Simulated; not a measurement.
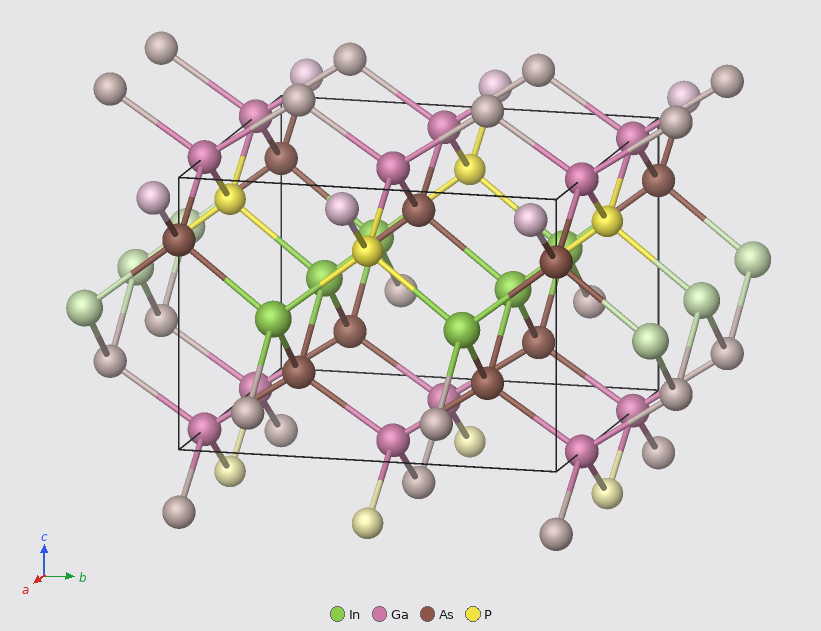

The figure gives a ball-and-stick picture of the atoms, viewed slightly off an axis. Lines trace the edges of the conventional unit cell. Atoms just outside the outline that bond to atoms inside are added, in fainter colours.

The composition is In₂Ga₂As₃P.

Q: How many neighbours does As have, and of what kind?

A: Each As has two In and two Ga in a tetrahedral arrangement.

Q: Which atoms are bonded to Ga?

A: Each Ga has three As and one P in a tetrahedral arrangement.

Q: What is the topology of the bonding, in broad terms?

A: The bonds build a three-dimensional framework.

Its origin is a structure listed in the Materials Project, with elements exchanged, so it need not be a known form of the compound. Earlier steps of the study may have refined or changed the cell and positions. It was set up as input for a calculation with the program.

The r2SCAN cell relaxation behind this (8 atoms in its input) was stopped at its time limit after 7.4 min of wall time on one thread of Arm Neoverse V2, with a peak memory of 1.1 GiB. The host was shared, so the time is rough. The program was a development build.
